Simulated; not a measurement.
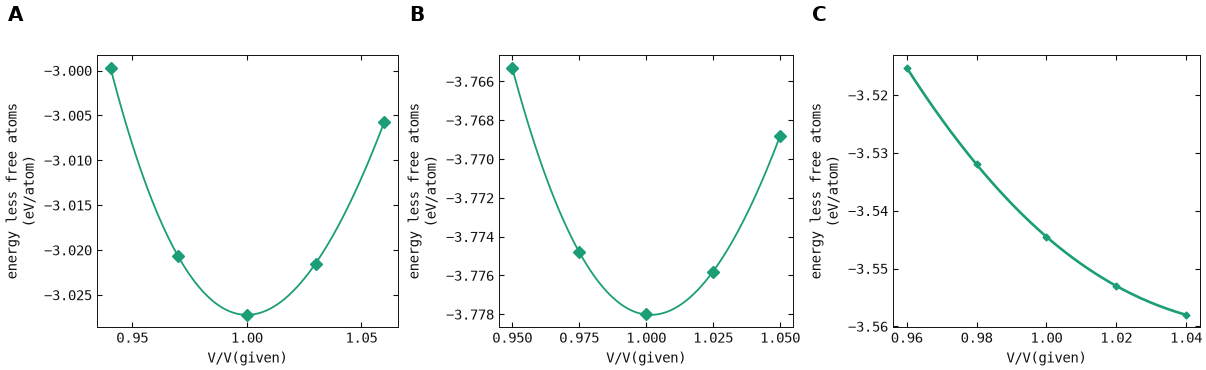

Each panel shows the energy less free atoms against V/V(given) for one of these solids: Au, Pm-3m (No. 221), 20.7 Å³/atom; BiSb, F-43m (No. 216), 45.5 Å³/atom; Pb, Fm-3m (No. 225), 30.1 Å³/atom.

How it was computed, with an electronic-structure code: periodic Kohn-Sham DFT of a crystal at fixed atoms, scaled to the stated factor times the given cell; pressure positive in compression, energy less spherical unpolarised free atoms. Level: PBE, no spin-orbit coupling.

Which panel belongs to which solid?

A is Au (energy less free atoms from −3.0272 eV/atom to −2.9997 eV/atom, V0 20.75 Å³/atom, B0 105 GPa); B is BiSb (energy less free atoms from −3.7780 eV/atom to −3.7653 eV/atom, V0 45.55 Å³/atom, B0 30.5 GPa); C is Pb (energy less free atoms from −3.5580 eV/atom to −3.5153 eV/atom).

For Au, limits of the calculation: no spin-orbit coupling on heavy atoms.

For BiSb, limits of the calculation: no spin-orbit coupling on heavy atoms.

For Pb, limits of the calculation: no spin-orbit coupling on heavy atoms; the volumes run don't bracket the minimum of the energy, so any equilibrium value is extrapolated.

Time and hardware: 15 timed runs behind this took 6.1 to 50 s of wall time each (median 18 s), on one thread (processor not recorded). The program was a development build.
